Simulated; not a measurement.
**Nd: a failed or faulty run and its cure**

System: Nd (P6₃/mmc, 2 atoms in the cell).
Method of run 1: DFT, PBEsol, plane waves, PAW.

The structure derives from an entry of the Crystallography Open Database. Text and figures count atoms from 1; the logs count them from 0 in places.

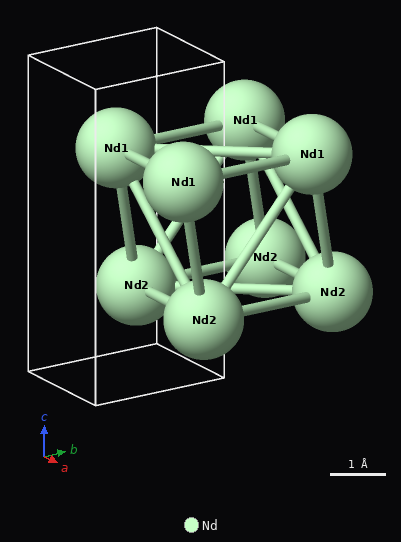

**Figure 1.** The input geometry (ball-and-stick view of the cell of the calculation, repeated 2 × 2 × 1, seen slightly off an axis; atoms are numbered from 1 in the order of the input). An atom can appear more than once, as a periodic image. Near neighbours in the periodic cell (some may lie outside the picture): Nd has 12 Nd at 3.63 to 3.66 Å.

Input file, run 1:
```yaml
crystal:
  lattice:
    - [3.657, 0.0, 0.0]
    - [-1.8285, 3.1670549016, 0.0]
    - [0.0, 0.0, 5.902]
  atoms:
    - { symbol: Nd, position: [0.6666666667, 0.3333333333, 0.75] }
    - { symbol: Nd, position: [0.3333333333, 0.6666666667, 0.25] }
hamiltonian:
  xc: pbesol
  pseudopotentials: { kind: paw }
kpoints:
  mp_grid: { grid: [8, 8, 5] }
scf:
  occupations: { method: fermi_dirac, width: 0.3 }
  n_extra_bands: 0
  max_iter: 80
output:
  forces: true
  stress: true
  eigenvalues: true
```

Command:
```bash
dft run input.yaml --threads 2 --pin off --max-ram 5632MiB --backend cpu --events-out ev --progress --plain --runs-dir out
```

Hardware: 2 threads of Arm Neoverse V2, 24 GiB of memory available, shared host.

Output (run 1):
```
Error: inconsistent input (scf.n_extra_bands, scf.occupations.method): n_bands = 14 leaves no empty band above the 14 bands per channel that the deck's 28 electrons occupy, and the occupations search for the Fermi level (a smearing at a finite width, or tetrahedra): a level found among occupied bands alone can fill a metal as an insulator; raise scf.n_extra_bands until at least 15 bands are solved (omitted, it auto-derives to 30) (see scf.n_extra_bands in the input reference)
```

### What should be changed in this input?

The input was spoiled on purpose: too few bands (`scf.n_extra_bands` and `scf.occupations`). Smearing needs empty bands above the Fermi level. The program refused the input: “inconsistent input (scf.n_extra_bands, scf.occupations.method): n_bands = 14 leaves no empty band above the 14 bands per channel that the deck's 28 electrons occupy, and the occupations search for the Fermi level (a smearing at a finite width, or tetrahedra): a level found among occupied bands alone can fill a metal as an insulator …”

A run of the same system that converges differs from this input as follows (lines with − go, lines with + come):
```diff
-  occupations: { method: fermi_dirac, width: 0.3 }
-  n_extra_bands: 0
-  max_iter: 80
+  occupations: { method: fermi_dirac, width: 0.05 }
```

Output, shortened to warnings, some set-up lines, iterations and results (run 2):
```
Basis set: ecut = 420 eV, 1327 PW (Γ), exchange–correlation on 50×50×80 points (8 copies of the dense FFT grid, shifted against one another)
Symmetry: 24 space group operations
k-points: 30 of 320
Initial density: superposition of atomic densities (neutral atoms: chi_scale 0, normalization atom), corrected by the library's trained network
[...]
SCF iter   1: F=—  HF=-14467.766581 eV  |F-HF|=—  |Δ(HF+E_count)|=         —  Δρ=1.47e-2  dr2=1.22e-1  ethr=1.77e-3  ⟨swp⟩=5.4  Hψ=3512  notcnv=0
SCF iter   2: F=—  HF=-14467.780707 eV  |F-HF|=—  |Δ(HF+E_count)|=   1.41e-2  Δρ=2.20e-2  dr2=1.24e-1  ethr=4.37e-4  ⟨swp⟩=1.3  Hψ=1154  notcnv=0  defer=5
SCF iter   3: F=—  HF=-14467.765051 eV  |F-HF|=—  |Δ(HF+E_count)|=   1.57e-2  Δρ=9.04e-3  dr2=4.04e-2  ethr=4.37e-4  ⟨swp⟩=1.2  Hψ=896  notcnv=0  defer=5
SCF iter   4: F=—  HF=-14467.763951 eV  |F-HF|=—  |Δ(HF+E_count)|=   1.10e-3  Δρ=5.45e-3  dr2=1.64e-2  ethr=1.44e-4  ⟨swp⟩=1.0  Hψ=891  notcnv=0  defer=5
SCF iter   5: F=—  HF=-14467.763610 eV  |F-HF|=—  |Δ(HF+E_count)|=   3.41e-4  Δρ=1.11e-3  dr2=8.31e-4  ethr=5.86e-5  ⟨swp⟩=1.0  Hψ=891  notcnv=0  defer=5
SCF iter   6: F=—  HF=-14467.763589 eV  |F-HF|=—  |Δ(HF+E_count)|=   2.10e-5  Δρ=2.92e-4  dr2=6.89e-5  ethr=2.97e-6  ⟨swp⟩=1.0  Hψ=891  notcnv=0  defer=5
SCF iter   7: F=—  HF=-14467.763595 eV  |F-HF|=—  |Δ(HF+E_count)|=   6.08e-6  Δρ=1.20e-4  dr2=8.81e-6  ethr=2.46e-7  ⟨swp⟩=1.0  Hψ=892  notcnv=0  defer=5
SCF iter   8: F=—  HF=-14467.763595 eV  |F-HF|=—  |Δ(HF+E_count)|=   5.86e-7  Δρ=1.49e-5  dr2=1.56e-7  ethr=3.15e-8  ⟨swp⟩=1.1  Hψ=896  notcnv=0  defer=5
SCF iter   9: F=-14467.763595 eV  HF=-14467.763595 eV  |F-HF|=6.50e-9  |Δ(HF+E_count)|=   1.64e-8  Δρ=5.04e-6  dr2=1.51e-8  ethr=3.57e-10  ⟨swp⟩=5.5  Hψ=2775  notcnv=0
SCF 1 converged in 9 iterations: F = -14467.763595 eV  dr2 = 1.51e-8
SCF converged after 9 iterations
Free energy (F): -14467.763595 eV
Harris-Foulkes:  -14467.763595 eV  (|F-HF|=6.50e-9)
Internal energy: -14467.418975 eV  (E = F + TS)
E sigma→0 (E₀):  -14467.591285 eV
Entropy (-TS):   -0.344620 eV (-172.310 meV/atom)
Fermi energy:    11.758363 eV
--- Per-component energies (eV) ---
  E_band       = -42.481804
  E_kinetic    = 723.287781
  E_local      = -1502.359721  (includes V_loc(G=0)·N_el)
  E_nonlocal   = 93.260388
  E_hartree    = 587.492395
  E_xc         = -445.753052
  E_vxc        = -483.588823  (∫ρ·V_xc dr)
  E_paw        = -11412.371885  (= ΣΔE_a)
  E_vpaw       = -48.063841  (= ΣTr[D̂ρ^β])
  E_aug_tail   = 0.000000  (compensation charges beyond the density's cutoff)
  E_ewald      = -2511.711244
  E_core_change = 0.736364  (= ΣΔE_core)
  E_smearing   = -0.344620  (= −TS)
  E_closure    = -0.000000  (closes the sum)
  Σ components = -14467.763595   (vs F -14467.763595, Δ=0.00e0)
--- Forces (eV/Å), atoms counted from 1 ---
  atom   1  Nd     0.00000000    -0.00000000     0.00000000
  atom   2  Nd    -0.00000000     0.00000000     0.00000000
  max |Σ_I F_I| component: 4.63e-18 eV/Å
--- Stress (GPa, compression-positive) ---
       -8.636941       0.000000       0.000000
        0.000000      -8.636941       0.000000
        0.000000       0.000000      -8.365379
  P = ⅓ Tr σ = -8.5464 GPa (-85.464 kbar)
```

The two runs side by side:

| quantity | run 1 | run 2 |
| --- | --- | --- |
| outcome | refused | converged |
| free energy per atom (eV) | – | −7233.8818 |
| gap on the mesh (eV) | – | 0.00 |
| pressure (GPa) | – | −8.55 |
| volume per atom (Å³) | – | 34.18 |
| largest force (eV/Å) | – | 0.000 |
| SCF iterations | – | 9 |
| irreducible k-points | – | 30 |
| plane waves at Γ | – | 1327 |

Notes on run 2: The f shell of Nd is treated without spin polarisation, U or localised f states, so volume, moduli and energies can differ much from those of the real material. The cell is under a tension of 8.5 GPa at this level, so it is not at its volume of zero pressure.
